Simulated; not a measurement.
Start from this file.

```xyz
6
Lattice="2.7544 0.0000 0.0000 -1.3772 2.3854 0.0000 0.0000 0.0000 9.5131" Properties=species:S:1:pos:R:3 pbc="T T T"
Al    0.0000    0.0000    0.0000
N     0.0000    0.0000    2.3783
Al    1.3772    0.7951    3.1710
N     1.3772    0.7951    5.5493
Al    0.0000    1.5903    6.3421
N     0.0000    1.5903    8.7203
```

> Interpret the file: composition, symmetry and coordination.

The solid is AlN. It takes space group R3m (No. 160) on a rhombohedral (trigonal R) lattice. With Z = 3, the cell contains 3 Al, 3 N. About every Al there are three N in a trigonal pyramidal arrangement at 1.78 Å. Each N atom is coordinated by three Al in a trigonal pyramidal arrangement at 1.78 Å. The contacts within bonding distance build AlN layers parallel to (001).

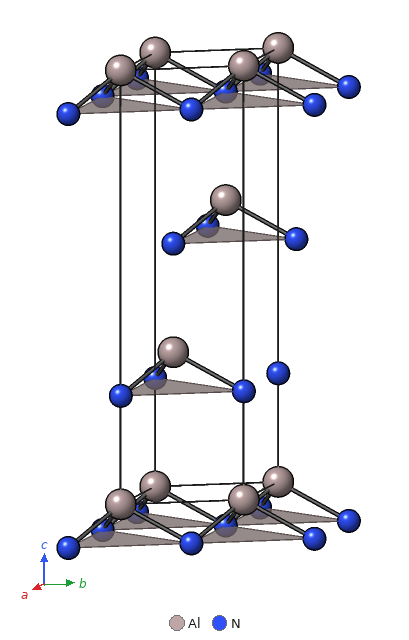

Structure drawing (polyhedral), viewed slightly off an axis. The lines enclose the conventional unit cell; boundary atoms appear with their images. A few atoms beyond the faces are included.

The structure comes from a structure listed in the Materials Project. The cell was then strained or its atoms displaced on purpose. A calculation with the program used it as input.

At this level of theory the cell isn't at rest (compressed, at 27 GPa), so its distances can differ from those at equilibrium, the more so the softer the solid.

Time and hardware: the PBEsol single point behind this (2 atoms in its input) took 4.4 s of wall time on one thread of Intel Xeon at 2.7 GHz, with a peak memory of 0.32 GiB. Launch command: `dft run input.yaml --threads 1 --pin off --max-ram 2560MiB --backend cpu --events-out ev --progress --plain --runs-dir out`. The host was shared, so the time is rough. The program was a development build.
